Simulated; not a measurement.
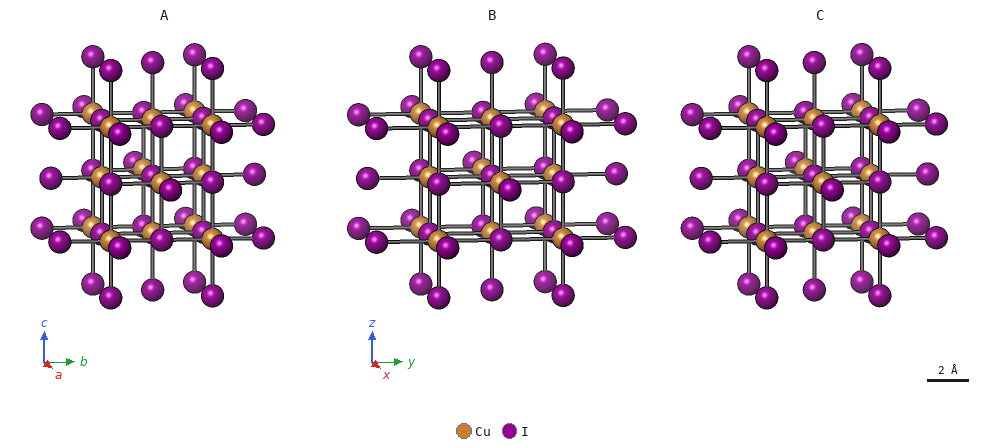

A crystal of CuI (Fm-3m): the cell is strained along y alone, with the atoms kept at their fractional coordinates. x, y and z are the Cartesian axes of the input. Style: ball-and-stick. Shown: the conventional cell (4 times the calculation's cell), along the a axis, with a slight tilt. Lengths and directions refer to the drawn axes.

All numbers below come from an electronic-structure code, DFT PBEsol, scalar-relativistic, plane waves, PAW. (plane-wave cutoff 420 eV; k-point mesh 14 × 14 × 14; occupations gaussian; smearing width 0.15 eV; no spin polarisation). Energies (free energies at the smearing named) are counted from the cell as listed in its source, which wasn't relaxed.

> Order these geometries by energy, lowest first.

Lowest first: C (the strain 0.00, 0.0 meV/atom), A (the strain −0.10, 19.6 meV/atom), B (the strain 0.10, 69.9 meV/atom). Over the whole scan: of the computed points the lowest is at the strain −0.05, −12.9 meV/atom. The end points stand at 19.6 meV/atom (−0.10) and 69.9 meV/atom (0.10). The unrelaxed reference is under a pressure of −3.5 GPa, which tilts the curve. The distortion takes the space group from Fm-3m to I4/mmm. At the strain −0.10 the cell of the drawing goes b 5.724 → 5.152 Å.

Cost: 10 of the runs behind this (PBEsol single point; inputs of 2 atoms) needed 3 to 7.1 s of wall time each (median 6.4 s), on one thread (processor not recorded). The program was a development build.
